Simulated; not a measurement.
**SiO2: density, localisation and related maps**

Input file:

```
crystal:
  lattice:
    - [4.7102232358, 0.0, 0.0]
    - [0.0, 8.0613729995, 0.0]
    - [0.0, 0.0, 8.587420748]
  atoms:
    - { symbol: Si, position: [0.1396598478, 0.0629482911, 0.1594211638] }
    - { symbol: Si, position: [0.1396598478, 0.4370517089, 0.6594211638] }
    - { symbol: Si, position: [0.6396598478, 0.5629482911, 0.8405788362] }
    - { symbol: Si, position: [0.3603401522, 0.4370517089, 0.1594211638] }
    - { symbol: Si, position: [0.8603401522, 0.5629482911, 0.3405788362] }
    - { symbol: Si, position: [0.8603401522, 0.9370517089, 0.8405788362] }
    - { symbol: Si, position: [0.6396598478, 0.9370517089, 0.3405788362] }
    - { symbol: Si, position: [0.3603401522, 0.0629482911, 0.6594211638] }
    - { symbol: O, position: [0.5962020309, 0.0564928243, 0.7965321727] }
    - { symbol: O, position: [0.5962020309, 0.4435071757, 0.2965321727] }
    - { symbol: O, position: [0.4037979691, 0.5564928243, 0.7034678273] }
    - { symbol: O, position: [0.25, 0.25, 0.640144742] }
    - { symbol: O, position: [0.0962020309, 0.5564928243, 0.2034678273] }
    - { symbol: O, position: [0.4037979691, 0.9435071757, 0.2034678273] }
    - { symbol: O, position: [0.9037979691, 0.0564928243, 0.2965321727] }
    - { symbol: O, position: [0.0, 0.5, 0.5] }
    - { symbol: O, position: [0.75, 0.75, 0.359855258] }
    - { symbol: O, position: [0.75, 0.75, 0.859855258] }
    - { symbol: O, position: [0.9037979691, 0.4435071757, 0.7965321727] }
    - { symbol: O, position: [0.5, 0.5, 0.0] }
    - { symbol: O, position: [0.25, 0.25, 0.140144742] }
    - { symbol: O, position: [0.0962020309, 0.9435071757, 0.7034678273] }
    - { symbol: O, position: [0.0, 0.0, 0.0] }
    - { symbol: O, position: [0.5, 0.0, 0.5] }
basis:
  ecutwfc: 500
kpoints:
  mp_grid: { grid: [6, 4, 4] }
  band_path:
    path:
      - [[0.0, 0.0, 0.0], [0.5, 0.0, 0.0], [0.5, 0.5, 0.0], [0.0, 0.5, 0.0], [0.0, 0.0, 0.0], [0.0, 0.0, 0.5], [0.5, 0.0, 0.5], [0.5, 0.5, 0.5], [0.0, 0.5, 0.5], [0.0, 0.0, 0.5]]
      - [[0.5, 0.0, 0.0], [0.5, 0.0, 0.5]]
      - [[0.0, 0.5, 0.0], [0.0, 0.5, 0.5]]
      - [[0.5, 0.5, 0.0], [0.5, 0.5, 0.5]]
    npoints: 10
hamiltonian:
  xc: r2scan
scf:
  occupations: { method: gaussian, width: 0.02 }
  n_extra_bands: 60
output:
  forces: true
  stress: true
  eigenvalues: true
  populations: true
  dos: { projected: true, de: 0.02, nscf_kmesh: { grid: [9, 6, 6] } }
  bader: false
  write_density: true
  write_potential: true
  elf: true
  volumetric_format: npy
```

Run with:

```sh
dft run input.yaml --threads 4 --pin off --max-ram 10240MiB --backend cpu --events-out ev --progress --plain --runs-dir out
```

Below, planes, directions and counts refer to the conventional cell (a = 4.71 Å, b = 8.06 Å, c = 8.59 Å, α = 90.00°, β = 90.00°, γ = 90.00°).

Space group Pccn; a cell that goes back to a database of computed crystals (as listed there, or changed since), not necessarily the ambient phase.

All numbers below come from DFT r2SCAN, scalar-relativistic, plane waves, PAW.

The density is the valence pseudo-density of a PAW calculation; it isn't the true density close to the nuclei.

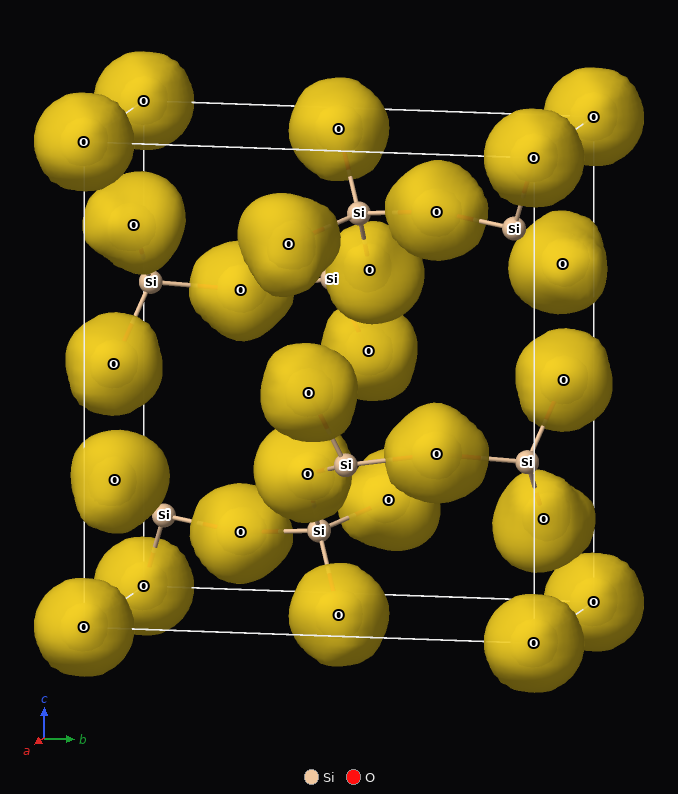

Figure 1. Isosurface of the ELF at 0.75 (yellow), seen slightly off an axis. Only the valence region is drawn (cores and ρ < 0.01 e/Å³ removed). Sticks mark near contacts.

Q: Describe the localisation domains.

A: At this value the surface marks out 16 regions on O in which the atom's valence shell and bonds are merged, counted in one cell of 24 atoms. Regions shared between cells count once. Along the contacts the grid gives the following. Si–O (1.60 Å): the ELF peaks at about 0.85 between the atoms, as expected for a short, strongly polar bond.

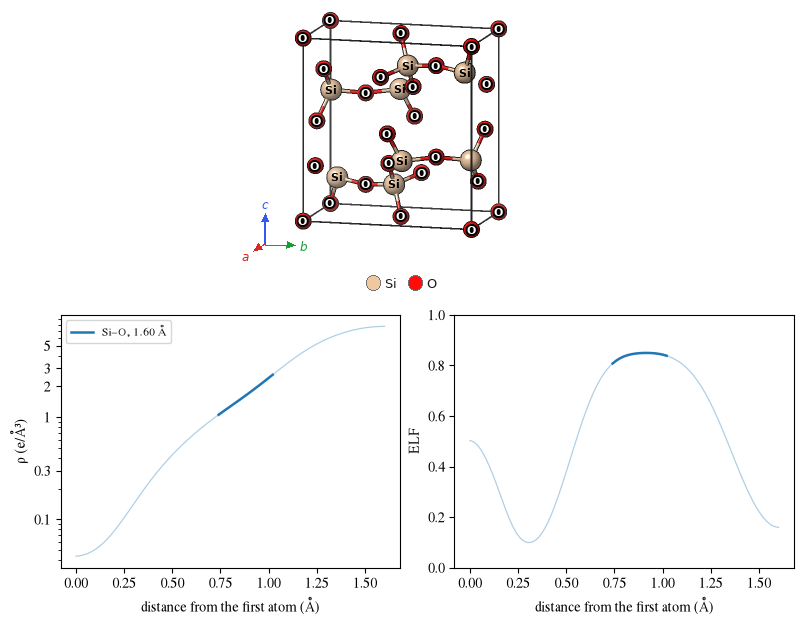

Figure 2. Valence electron density and ELF along straight lines between neighbouring atoms. Thin, pale parts lie inside the atomic spheres. The structure is drawn too.

Q: What kind of bonding do the profiles show?

A: Si–O (1.60 Å): the density is about 1.3 e/Å³ at the midpoint; the ELF peaks at about 0.85 between the atoms: a polar covalent bond.

Q: Metal or insulator at this level of theory?

A: It is gapped, with a Kohn–Sham gap of 6.3 eV on the k-point mesh, an upper bound to the gap of this method.

Time and hardware: the r2SCAN single point behind this (24 atoms in its input) took 3.5 min (wall time) on 4 threads of Intel Xeon at 2.7 GHz, with a peak memory of 4.2 GiB. The host was shared, so the time is rough. The program was a development build.
